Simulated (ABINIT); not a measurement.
## HfN: phonon calculation (part 2 of 2)

HfN (F-43m, 2 atoms in the cell); Kohn-Sham DFT of a periodic cell, PBEsol, PseudoDojo NC SR PBEsol v0.4.1 standard, no spin polarisation (ABINIT 10.8.3); cutoff 979.61 eV, 4×4×4 k-mesh, fermi-dirac of 0.05 eV. The structure derives from a Materials Project entry.

Geometry of the input (Å; fractional positions):
```
0.0000  2.4548  2.4548
2.4548  0.0000  2.4548
2.4548  2.4548  0.0000
Hf 0.0000  0.0000  0.0000
N  0.2500  0.2500  0.2500
```

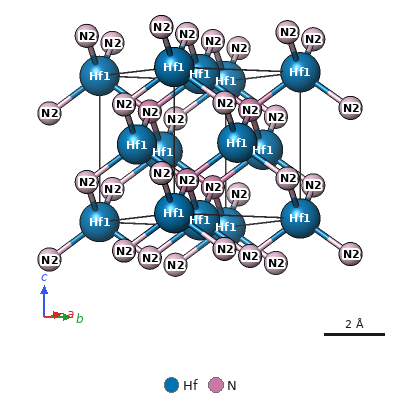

Fig. 1: The structure as given in the input (ball-and-stick view of the cell 4 times as large as that of the calculation, set on its symmetry axes, seen at an oblique angle; neighbours outside the cell are drawn fainter; atoms are numbered from 1 in the order of the input). An atom can appear more than once, as a periodic image.

**Log, continued**
```
--- !EnergyTerms
iteration_state     : {dtset: 1, }
comment             : Components of total free energy in Hartree
kinetic             :  2.14717456895914E+01
hartree             :  1.00275528901459E+01
xc                  : -1.71909857862582E+01
Ewald energy        : -4.69435781050377E+01
psp_core            :  2.32071981172991E+00
local_psp           : -3.81683685367553E+01
non_local_psp       :  1.65033158407356E+00
internal            : -6.68325824525104E+01
'-kT*entropy'       : -1.58992345442664E-04
total_energy        : -6.68327414448558E+01
total_energy_eV     : -1.81861154133375E+03
band_energy         : -7.50622733399791E+00
...

 Cartesian components of stress tensor (hartree/bohr^3)
  sigma(1 1)=  1.89978319E-04  sigma(3 2)=  0.00000000E+00
  sigma(2 2)=  1.89978319E-04  sigma(3 1)=  0.00000000E+00
  sigma(3 3)=  1.89978319E-04  sigma(2 1)=  0.00000000E+00

-Cartesian components of stress tensor (GPa)         [Pressure= -5.5894E+00 GPa]
- sigma(1 1)=  5.58935513E+00  sigma(3 2)=  0.00000000E+00
- sigma(2 2)=  5.58935513E+00  sigma(3 1)=  0.00000000E+00
- sigma(3 3)=  5.58935513E+00  sigma(2 1)=  0.00000000E+00

================================================================================
== DATASET  2 ==================================================================

--- !DatasetInfo
iteration_state: {dtset: 2, }
dimensions: {natom: 2, nkpt: 128, mband: 17, nsppol: 1, nspinor: 1, nspden: 1, mpw: 2070, }
cutoff_energies: {ecut:  36.0, pawecutdg:  -1.0, }
electrons: {nelect:   1.70000000E+01, charge:   0.00000000E+00, occopt:   3.00000000E+00, tsmear:   1.83747000E-03, }
meta: {optdriver: 1, rfphon: 1, }
...

 mkfilename : getwfk/=0, take file _WFK from output of DATASET   1.

 Real(R)+Recip(G) space primitive vectors, cartesian coordinates (Bohr,Bohr^-1):
 R(1)=  0.0000000  4.6389413  4.6389413  G(1)= -0.1077832  0.1077832  0.1077832
 R(2)=  4.6389413  0.0000000  4.6389413  G(2)=  0.1077832 -0.1077832  0.1077832
 R(3)=  4.6389413  4.6389413  0.0000000  G(3)=  0.1077832  0.1077832 -0.1077832
 Unit cell volume ucvol=  1.9965795E+02 bohr^3
 Angles (23,13,12)=  6.00000000E+01  6.00000000E+01  6.00000000E+01 degrees
 setup1 : take into account q-point for computing boxcut.

 getcut: wavevector=  0.0000  0.0000  0.0000  ngfft=  36  36  36
         ecut(hartree)=     36.000   => boxcut(ratio)=   2.03167
--------------------------------------------------------------------------------

 ==>  initialize data related to q vector <==

 The list of irreducible perturbations for this q vector is:
    1)    idir= 1    ipert=   1
    2)    idir= 1    ipert=   2

================================================================================

 The perturbation idir=   2  ipert=   1 is
 symmetric of a previously calculated perturbation.
 So, its SCF calculation is not needed.

 The perturbation idir=   3  ipert=   1 is
 symmetric of a previously calculated perturbation.
 So, its SCF calculation is not needed.

 The perturbation idir=   2  ipert=   2 is
 symmetric of a previously calculated perturbation.
 So, its SCF calculation is not needed.

 The perturbation idir=   3  ipert=   2 is
 symmetric of a previously calculated perturbation.
 So, its SCF calculation is not needed.

--------------------------------------------------------------------------------
 Perturbation wavevector (in red.coord.)   0.000000  0.000000  0.000000
 Perturbation : displacement of atom   1   along direction   1
 Found     2 symmetries that leave the perturbation invariant.
 symkpt : the number of k-points, thanks to the symmetries,
 is reduced to    72 .

--------------------------------------------------------------------------------

--------------------------------------------------------------------------------

 dfpt_looppert : total number of electrons, from k and k+q
  fully or partially occupied states are    1.700000E+01 and    1.700000E+01.
 Initialisation of the first-order wave-functions :
  ireadwf=   0

--- !BeginCycle
iteration_state: {dtset: 2, }
solver: {iscf: 7, nstep: 80, nline: 4, wfoptalg: 0, }
tolerances: {tolvrs: 1.00E-08, }
...

     iter   2DEtotal(Ha)        deltaE(Ha) residm    vres2
-ETOT  1   6.1107498130869     -1.499E+03 2.524E+00 4.516E+02
 ETOT  2   5.7403851748002     -3.704E-01 1.450E-01 1.472E+01
 ETOT  3   5.7345426083571     -5.843E-03 5.592E-04 1.024E+00
 ETOT  4   5.7342909372299     -2.517E-04 1.132E-04 1.480E-02
 ETOT  5   5.7342873843425     -3.553E-06 9.152E-07 9.460E-04
 ETOT  6   5.7342871904168     -1.939E-07 2.487E-07 2.181E-05
 ETOT  7   5.7342871818744     -8.542E-09 2.531E-09 3.549E-07
 ETOT  8   5.7342871818824      7.958E-12 4.033E-10 1.417E-07
 ETOT  9   5.7342871818119     -7.049E-11 8.221E-12 1.352E-08
 ETOT 10   5.7342871818026     -9.322E-12 1.350E-12 1.914E-11

 At SCF step   10       vres2   =  1.91E-11 < tolvrs=  1.00E-08 =>converged.
================================================================================

 ----iterations are completed or convergence reached----

 Mean square residual over all n,k,spin=   49.608E-16; max=  13.498E-13

 2DEtotal=    0.5734287182E+01 Ha. Also 2DEtotal=    0.156037903349E+03 eV
    (2DErelax=   -1.4996000606E+03 Ha. 2DEnonrelax=    1.5053343478E+03 Ha)
    (  non-var. 2DEtotal :    5.7342878206E+00 Ha)

--------------------------------------------------------------------------------
 Perturbation wavevector (in red.coord.)   0.000000  0.000000  0.000000
 Perturbation : displacement of atom   2   along direction   1
 Found     2 symmetries that leave the perturbation invariant.
 symkpt : the number of k-points, thanks to the symmetries,
 is reduced to    72 .

--------------------------------------------------------------------------------

--------------------------------------------------------------------------------

 dfpt_looppert : total number of electrons, from k and k+q
  fully or partially occupied states are    1.700000E+01 and    1.700000E+01.
 Initialisation of the first-order wave-functions :
  ireadwf=   0

--- !BeginCycle
iteration_state: {dtset: 2, }
solver: {iscf: 7, nstep: 80, nline: 4, wfoptalg: 0, }
tolerances: {tolvrs: 1.00E-08, }
...

     iter   2DEtotal(Ha)        deltaE(Ha) residm    vres2
-ETOT  1   7.4738141105645     -1.490E+03 1.477E+00 5.697E+03
 ETOT  2   5.7868470189551     -1.687E+00 9.353E-02 9.077E+01
 ETOT  3   5.7359749314037     -5.087E-02 1.404E-03 4.827E+00
 ETOT  4   5.7346407696887     -1.334E-03 8.027E-05 6.813E-02
 ETOT  5   5.7346222693007     -1.850E-05 3.411E-06 1.255E-03
 ETOT  6   5.7346216970573     -5.722E-07 1.779E-07 3.936E-05
 ETOT  7   5.7346216899373     -7.120E-09 1.377E-08 5.678E-06
 ETOT  8   5.7346216892875     -6.498E-10 4.966E-10 3.959E-06
 ETOT  9   5.7346216873462     -1.941E-09 4.530E-11 6.398E-09

 At SCF step    9       vres2   =  6.40E-09 < tolvrs=  1.00E-08 =>converged.
================================================================================

 ----iterations are completed or convergence reached----

 Mean square residual over all n,k,spin=   26.829E-14; max=  45.304E-12

 2DEtotal=    0.5734621687E+01 Ha. Also 2DEtotal=    0.156047005709E+03 eV
    (2DErelax=   -1.4914302883E+03 Ha. 2DEnonrelax=    1.4971649100E+03 Ha)
    (  non-var. 2DEtotal :    5.7346179962E+00 Ha)

================================================================================

 ---- first-order wavefunction calculations are completed ----

 ==> Compute Derivative Database <==

  Dynamical matrix, in cartesian coordinates,
   if specified in the inputs, asr has been imposed
     j1       j2             matrix element
  dir pert dir pert     real part    imaginary part

   1    1   1    1         0.1332327974         0.0000000000
   1    1   1    2        -0.1332327974        -0.0000000000

   2    1   2    1         0.1332327974         0.0000000000
   2    1   2    2        -0.1332327974        -0.0000000000

   3    1   3    1         0.1332327974         0.0000000000
   3    1   3    2        -0.1332327974        -0.0000000000

   1    2   1    1        -0.1332325412         0.0000000000
   1    2   1    2         0.1332325412        -0.0000000000

   2    2   2    1        -0.1332325412         0.0000000000
   2    2   2    2         0.1332325412        -0.0000000000

   3    2   3    1        -0.1332325412         0.0000000000
   3    2   3    2         0.1332325412        -0.0000000000

  Phonon wavevector (reduced coordinates) :  0.00000  0.00000  0.00000
 Phonon energies in Hartree :
   0.000000E+00  0.000000E+00  0.000000E+00  2.372255E-03  2.372255E-03
   2.372255E-03
 Phonon frequencies in cm-1    :
   0.000000E+00  0.000000E+00  0.000000E+00  5.206498E+02  5.206498E+02
   5.206498E+02

== END DATASET(S) ==============================================================
================================================================================

 -outvars: echo values of variables after computation  --------
            acell      1.8897261259E+00  1.8897261259E+00  1.8897261259E+00 Bohr
           etotal1    -6.6832741445E+01
           etotal2     5.7346216873E+00
            fcart1    -2.9022195666E-29 -2.9022195666E-29  8.7066586997E-29
                       2.9022195666E-29  2.9022195666E-29 -8.7066586997E-29
            fcart2     0.0000000000E+00  0.0000000000E+00  0.0000000000E+00
                       0.0000000000E+00  0.0000000000E+00  0.0000000000E+00
            rprim      0.0000000000E+00  2.4548220000E+00  2.4548220000E+00
                       2.4548220000E+00  0.0000000000E+00  2.4548220000E+00
                       2.4548220000E+00  2.4548220000E+00  0.0000000000E+00
           strten1     1.8997831941E-04  1.8997831941E-04  1.8997831941E-04
                       0.0000000000E+00  0.0000000000E+00  0.0000000000E+00
           strten2     0.0000000000E+00  0.0000000000E+00  0.0000000000E+00
                       0.0000000000E+00  0.0000000000E+00  0.0000000000E+00
           xangst      0.0000000000E+00  0.0000000000E+00  0.0000000000E+00
                       1.2274110000E+00  1.2274110000E+00  1.2274110000E+00
             xred      0.0000000000E+00  0.0000000000E+00  0.0000000000E+00
                       2.5000000000E-01  2.5000000000E-01  2.5000000000E-01
 Calculation completed.
```

**File anaddb.abo**
```
.Version 10.8.3 of ANADDB
================================================================================

 -outvars_anaddb: echo values of input variables ----------------------

 Miscellaneous information :
       eivec         1
         asr         1
      chneut         0
 First list of wavevector (reduced coord.) :
       nph1l         1
       qph1l
                     0.00000000E+00  0.00000000E+00  0.00000000E+00    1.000E+00

================================================================================

 read the DDB information and perform some checks

  ==== Info on the Cryst% object ====
 Real(R)+Recip(G) space primitive vectors, cartesian coordinates (Bohr,Bohr^-1):
 R(1)=  0.0000000  4.6389413  4.6389413  G(1)= -0.1077832  0.1077832  0.1077832
 R(2)=  4.6389413  0.0000000  4.6389413  G(2)=  0.1077832 -0.1077832  0.1077832
 R(3)=  4.6389413  4.6389413  0.0000000  G(3)=  0.1077832  0.1077832 -0.1077832
 Unit cell volume ucvol=  1.9965795E+02 bohr^3
 Angles (23,13,12)=  6.00000000E+01  6.00000000E+01  6.00000000E+01 degrees
 Time-reversal symmetry is present
 Reduced atomic positions [iatom, xred, symbol]:
    1)    0.0000000  0.0000000  0.0000000  Hf
    2)    0.2500000  0.2500000  0.2500000   N

 DDB file with 3 blocks has been read.

================================================================================

 Treat the first list of vectors

  Phonon wavevector (reduced coordinates) :  0.00000  0.00000  0.00000
 Phonon energies in Hartree :
   0.000000E+00  0.000000E+00  0.000000E+00  2.372255E-03  2.372255E-03
   2.372255E-03
 Phonon frequencies in cm-1    :
   0.000000E+00  0.000000E+00  0.000000E+00  5.206498E+02  5.206498E+02
   5.206498E+02

 Eigendisplacements
 (will be given, for each mode : in cartesian coordinates
   for each atom the real part of the displacement vector,
   then the imaginary part of the displacement vector - absolute values smaller than 1.0d-7 are set to zero)
  Mode number    1   Energy    0.000000E+00
 Attention : low frequency mode.
   (Could be unstable or acoustic mode)
   1  0.00000000E+00  0.00000000E+00  1.68813910E-03
      0.00000000E+00  0.00000000E+00  0.00000000E+00
   2  0.00000000E+00  0.00000000E+00  1.68814072E-03
      0.00000000E+00  0.00000000E+00  0.00000000E+00
  Mode number    2   Energy    0.000000E+00
 Attention : low frequency mode.
   (Could be unstable or acoustic mode)
   1  0.00000000E+00 -1.68813910E-03  0.00000000E+00
      0.00000000E+00  0.00000000E+00  0.00000000E+00
   2  0.00000000E+00 -1.68814072E-03  0.00000000E+00
      0.00000000E+00  0.00000000E+00  0.00000000E+00
  Mode number    3   Energy    0.000000E+00
 Attention : low frequency mode.
   (Could be unstable or acoustic mode)
   1  1.68813910E-03  0.00000000E+00  0.00000000E+00
      0.00000000E+00  0.00000000E+00  0.00000000E+00
   2  1.68814072E-03  0.00000000E+00  0.00000000E+00
      0.00000000E+00  0.00000000E+00  0.00000000E+00
  Mode number    4   Energy    2.372255E-03
   1  0.00000000E+00  0.00000000E+00  4.72901004E-04
      0.00000000E+00  0.00000000E+00  0.00000000E+00
   2  0.00000000E+00  0.00000000E+00 -6.02624301E-03
      0.00000000E+00  0.00000000E+00  0.00000000E+00
  Mode number    5   Energy    2.372255E-03
   1  0.00000000E+00 -4.72901003E-04  0.00000000E+00
      0.00000000E+00  0.00000000E+00  0.00000000E+00
   2 -2.39394417E-07  6.02624300E-03  0.00000000E+00
      0.00000000E+00  0.00000000E+00  0.00000000E+00
  Mode number    6   Energy    2.372255E-03
   1  4.72901003E-04  0.00000000E+00  0.00000000E+00
      0.00000000E+00  0.00000000E+00  0.00000000E+00
   2 -6.02624300E-03 -2.39394417E-07  0.00000000E+00
      0.00000000E+00  0.00000000E+00  0.00000000E+00

 Analysis of degeneracies and characters (maximum tolerance=1.00E-06 a.u.)
 For each vibration mode, or group of modes if degenerate,
 the characters are given for each symmetry operation (see the list in the log file).
 Symmetry characters of vibration mode #   1
       degenerate with vibration modes #   2 to    3
  3.0 -1.0 -1.0 -1.0  1.0 -1.0  1.0 -1.0  0.0  0.0 -0.0 -0.0  1.0 -1.0 -1.0  1.0
  0.0 -0.0 -0.0 -0.0  1.0  1.0 -1.0 -1.0
 Symmetry characters of vibration mode #   4
       degenerate with vibration modes #   5 to    6
  3.0 -1.0 -1.0 -1.0  1.0 -1.0  1.0 -1.0  0.0 -0.0  0.0 -0.0  1.0 -1.0 -1.0  1.0
  0.0  0.0 -0.0 -0.0  1.0  1.0 -1.0 -1.0

================================================================================

 anaddb : the run completed successfully.
```

**Key numbers**

```tsv
quantity	value
outcome	converged
space group (tolerance 0.01 Å)	F-43m (216)
electrons treated	17
free energy	−1818.6115 eV
Fermi energy	10.114 eV
pressure	−5.59 GPa
largest force (length of the vector)	under 0.001 eV/Å
wall time	39 s (CPU time 2.6 min)
peak memory	0.4 GiB
```

**Remarks**

Points of doubt noted for this run: cutoff too low for stress; k mesh coarse for metal response. Spin–orbit coupling is left out, which matters for Hf. The cell holds an odd number of electrons but the run has no spin polarisation. The k-point mesh may be coarse for a cell of this size, so the results may not be converged.

Hardware: 4 MPI ranks of Arm Neoverse V2. The host was shared with other jobs.
